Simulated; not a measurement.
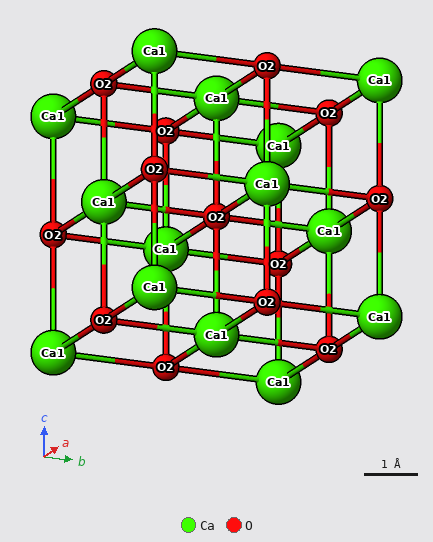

Figure 1. The input geometry of run A (ball-and-stick view of the cell 4 times as large as that of the calculation, set on its symmetry axes, seen at an oblique angle; atoms are numbered from 1 in the order of the input). Near neighbours in the crystal (not all of them lie inside the picture): Ca has 6 O at 2.37 Å; O has 6 Ca at 2.37 Å.

# Two runs on CaO

System: CaO (Fm-3m, 2 atoms in the cell).
Method of run A: DFT PBEsol, scalar-relativistic, plane waves, PAW, no spin polarisation.

The structure derives from an entry of the Crystallography Open Database. Text and figures count atoms from 1; the logs count them from 0 in places.

## The input, run A
```yaml
crystal:
  lattice:
    - [0.0, 2.3675730879, 2.3675730879]
    - [2.3675730879, 0.0, 2.3675730879]
    - [2.3675730879, 2.3675730879, 0.0]
  atoms:
    - { symbol: Ca, position: [0.0, 0.0, 0.0] }
    - { symbol: O, position: [0.5, 0.5, 0.5] }
basis:
  ecutwfc: 420
kpoints:
  mp_grid: { grid: [8, 8, 8] }
hamiltonian:
  xc: pbesol
scf:
  occupations: { method: fixed }
output:
  forces: true
  stress: true
  eigenvalues: true
```

Launched with:
```bash
dft run input.yaml --threads 1 --pin off --max-ram 2560MiB --backend cpu --events-out ev --progress --plain --runs-dir out
```

Hardware: 1 thread of Arm Neoverse N1, 90 GiB of memory available, shared host.

## Output, shortened to warnings, some set-up lines, iterations and results (run A)
```
Basis set: ecut = 420 eV, 531 PW (Γ), exchange–correlation on 48×48×48 points (8 copies of the dense FFT grid, shifted against one another)
Symmetry: 48 space group operations
k-points: 29 of 512
Initial density: superposition of atomic densities (neutral atoms: chi_scale 0, normalization atom), corrected by the library's trained network
[...]
SCF iter   1: F=—  HF=-2358.114723 eV  |F-HF|=—  |Δ(HF+E_count)|=         —  Δρ=1.48e-2  dr2=5.19e-2  ethr=1.77e-3  ⟨swp⟩=4.8  Hψ=2030  notcnv=0  defer=9
SCF iter   2: F=—  HF=-2358.108838 eV  |F-HF|=—  |Δ(HF+E_count)|=   5.88e-3  Δρ=1.20e-2  dr2=3.20e-2  ethr=3.25e-4  ⟨swp⟩=2.0  Hψ=754  notcnv=0  defer=46
SCF iter   3: F=—  HF=-2358.100979 eV  |F-HF|=—  |Δ(HF+E_count)|=   7.86e-3  Δρ=1.29e-3  dr2=3.92e-4  ethr=2.00e-4  ⟨swp⟩=2.0  Hψ=498  notcnv=0  defer=53
SCF iter   4: F=—  HF=-2358.100913 eV  |F-HF|=—  |Δ(HF+E_count)|=   6.55e-5  Δρ=3.49e-4  dr2=9.87e-6  ethr=2.45e-6  ⟨swp⟩=2.0  Hψ=609  notcnv=0  defer=53
SCF iter   5: F=—  HF=-2358.100924 eV  |F-HF|=—  |Δ(HF+E_count)|=   1.07e-5  Δρ=1.23e-4  dr2=3.70e-6  ethr=6.17e-8  ⟨swp⟩=2.4  Hψ=545  notcnv=0  defer=1
SCF iter   6: F=—  HF=-2358.100923 eV  |F-HF|=—  |Δ(HF+E_count)|=   7.95e-7  Δρ=2.13e-5  dr2=1.08e-7  ethr=2.31e-8  ⟨swp⟩=2.0  Hψ=433  notcnv=0
SCF iter   7: F=-2358.100923 eV  HF=-2358.100923 eV  |F-HF|=8.04e-10  |Δ(HF+E_count)|=   2.20e-8  Δρ=2.14e-6  dr2=1.10e-9  ethr=6.25e-10  ⟨swp⟩=6.0  Hψ=1782  notcnv=0
SCF 1 converged in 7 iterations: F = -2358.100923 eV  dr2 = 1.10e-9
SCF converged after 7 iterations
Free energy (F): -2358.100923 eV
Harris-Foulkes:  -2358.100923 eV  (|F-HF|=8.04e-10)
Internal energy: -2358.100923 eV  (E = F + TS)
E sigma→0 (E₀):  -2358.100923 eV
Fermi energy:    8.043399 eV
--- Per-component energies (eV) ---
  E_band       = -92.664103
  E_kinetic    = 456.333491
  E_local      = -866.482294  (includes V_loc(G=0)·N_el)
  E_nonlocal   = 112.955040
  E_hartree    = 285.920925
  E_xc         = -210.930471
  E_vxc        = -266.847654  (∫ρ·V_xc dr)
  E_paw        = -989.121741  (= ΣΔE_a)
  E_vpaw       = -100.467781  (= ΣTr[D̂ρ^β])
  E_aug_tail   = 0.002419  (compensation charges beyond the density's cutoff)
  E_ewald      = -1146.932374
  E_core_change = 0.154082  (= ΣΔE_core)
  E_smearing   = -0.000000  (= −TS)
  E_closure    = 0.000000  (closes the sum)
  Σ components = -2358.100923   (vs F -2358.100923, Δ=0.00e0)
--- Forces (eV/Å), atoms counted from 1 ---
  atom   1  Ca    -0.00000000    -0.00000000    -0.00000000
  atom   2  O      0.00000000     0.00000000    -0.00000000
  max |Σ_I F_I| component: 2.47e-29 eV/Å
--- Stress (GPa, compression-positive) ---
        2.435145       0.000000      -0.000000
       -0.000000       2.435145      -0.000000
       -0.000000       0.000000       2.435145
  P = ⅓ Tr σ = 2.4351 GPa (24.351 kbar)
```

For run B the input was changed thus:
```diff
-    - [0.0, 2.3675730879, 2.3675730879]
-    - [2.3675730879, 0.0, 2.3675730879]
-    - [2.3675730879, 2.3675730879, 0.0]
+    - [0.0, 2.399356385, 2.399356385]
+    - [2.399356385, 0.0, 2.399356385]
+    - [2.399356385, 2.399356385, 0.0]
```

What does this change do to the results?

With the same functional and potentials, run B lies 0.14 meV per atom lower. The pressure goes from 2.44 to −2.20 GPa. The volume per atom goes from 13.27 to 13.81 Å³. The cell is scaled evenly with the atoms at fixed fractional positions, so −ΔP/Δ ln V estimates the bulk modulus midway between the two volumes: about 120 GPa. The number of SCF iterations is the same. The plane waves at Γ go from 531 to 537.

## Output, shortened to warnings, some set-up lines, iterations and results (run B)
```
Basis set: ecut = 420 eV, 537 PW (Γ), exchange–correlation on 48×48×48 points (8 copies of the dense FFT grid, shifted against one another)
Symmetry: 48 space group operations
k-points: 29 of 512
Initial density: superposition of atomic densities (neutral atoms: chi_scale 0, normalization atom), corrected by the library's trained network
[...]
SCF iter   1: F=—  HF=-2358.114829 eV  |F-HF|=—  |Δ(HF+E_count)|=         —  Δρ=1.41e-2  dr2=4.95e-2  ethr=1.77e-3  ⟨swp⟩=4.6  Hψ=2020  notcnv=0  defer=4
SCF iter   2: F=—  HF=-2358.108645 eV  |F-HF|=—  |Δ(HF+E_count)|=   6.18e-3  Δρ=1.14e-2  dr2=3.05e-2  ethr=3.09e-4  ⟨swp⟩=2.0  Hψ=753  notcnv=0  defer=49
SCF iter   3: F=—  HF=-2358.101268 eV  |F-HF|=—  |Δ(HF+E_count)|=   7.38e-3  Δρ=1.31e-3  dr2=4.45e-4  ethr=1.91e-4  ⟨swp⟩=2.0  Hψ=496  notcnv=0  defer=55
SCF iter   4: F=—  HF=-2358.101191 eV  |F-HF|=—  |Δ(HF+E_count)|=   7.65e-5  Δρ=4.06e-4  dr2=1.76e-5  ethr=2.78e-6  ⟨swp⟩=2.0  Hψ=596  notcnv=0  defer=56
SCF iter   5: F=—  HF=-2358.101203 eV  |F-HF|=—  |Δ(HF+E_count)|=   1.20e-5  Δρ=1.66e-4  dr2=7.60e-6  ethr=1.10e-7  ⟨swp⟩=2.0  Hψ=464  notcnv=0  defer=1
SCF iter   6: F=—  HF=-2358.101202 eV  |F-HF|=—  |Δ(HF+E_count)|=   1.40e-6  Δρ=4.78e-5  dr2=6.29e-7  ethr=4.75e-8  ⟨swp⟩=2.0  Hψ=408  notcnv=0
SCF iter   7: F=-2358.101202 eV  HF=-2358.101202 eV  |F-HF|=1.25e-8  |Δ(HF+E_count)|=   1.22e-7  Δρ=7.75e-6  dr2=1.64e-8  ethr=6.25e-10  ⟨swp⟩=6.2  Hψ=1819  notcnv=0
SCF 1 converged in 7 iterations: F = -2358.101202 eV  dr2 = 1.64e-8
SCF converged after 7 iterations
Free energy (F): -2358.101202 eV
Harris-Foulkes:  -2358.101202 eV  (|F-HF|=1.25e-8)
Internal energy: -2358.101202 eV  (E = F + TS)
E sigma→0 (E₀):  -2358.101202 eV
Fermi energy:    7.590845 eV
--- Per-component energies (eV) ---
  E_band       = -100.873007
  E_kinetic    = 454.859950
  E_local      = -887.440865  (includes V_loc(G=0)·N_el)
  E_nonlocal   = 112.787446
  E_hartree    = 292.726579
  E_xc         = -210.496119
  E_vxc        = -266.258471  (∫ρ·V_xc dr)
  E_paw        = -988.955263  (= ΣΔE_a)
  E_vpaw       = -100.279501  (= ΣTr[D̂ρ^β])
  E_aug_tail   = 0.002417  (compensation charges beyond the density's cutoff)
  E_ewald      = -1131.739428
  E_core_change = 0.154082  (= ΣΔE_core)
  E_smearing   = -0.000000  (= −TS)
  E_closure    = -0.000000  (closes the sum)
  Σ components = -2358.101202   (vs F -2358.101202, Δ=0.00e0)
--- Forces (eV/Å), atoms counted from 1 ---
  atom   1  Ca    -0.00000000    -0.00000000     0.00000000
  atom   2  O      0.00000000     0.00000000     0.00000000
  max |Σ_I F_I| component: 1.34e-29 eV/Å
--- Stress (GPa, compression-positive) ---
       -2.195395       0.000000      -0.000000
       -0.000000      -2.195395       0.000000
       -0.000000       0.000000      -2.195395
  P = ⅓ Tr σ = -2.1954 GPa (-21.954 kbar)
```

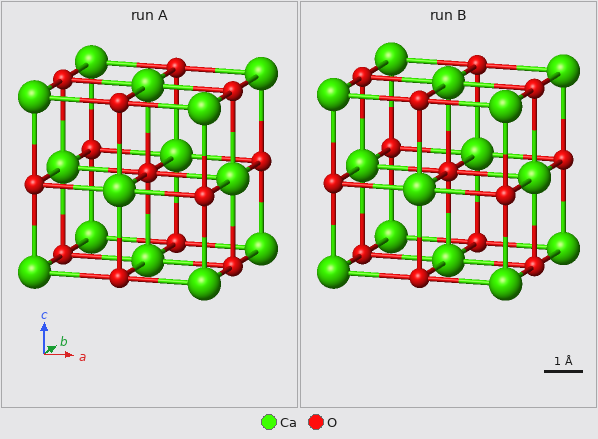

Figure 2. The two input geometries at one scale (ball-and-stick view of the cell 4 times as large as that of the calculation, set on its symmetry axes, seen slightly off an axis). No atom moves by more than 0.005 Å relative to the cell. The volume changes by +4.1 %, with a = b = c 4.735 → 4.799 Å (+1.3 %). Among the contacts that change: Ca–O 2.368 → 2.399 Å.

## The two runs side by side

```tsv
quantity	run A	run B
outcome	converged	converged
free energy per atom (eV)	−1179.0505	−1179.0506
gap on the mesh (eV)	3.53	3.55
pressure (GPa)	2.44	−2.20
volume per atom (Å³)	13.27	13.81
largest force (eV/Å)	0.000	0.000
SCF iterations	7	7
irreducible k-points	29	29
plane waves at Γ	531	537
wall time (shared host)	1.5 s	1.4 s
```
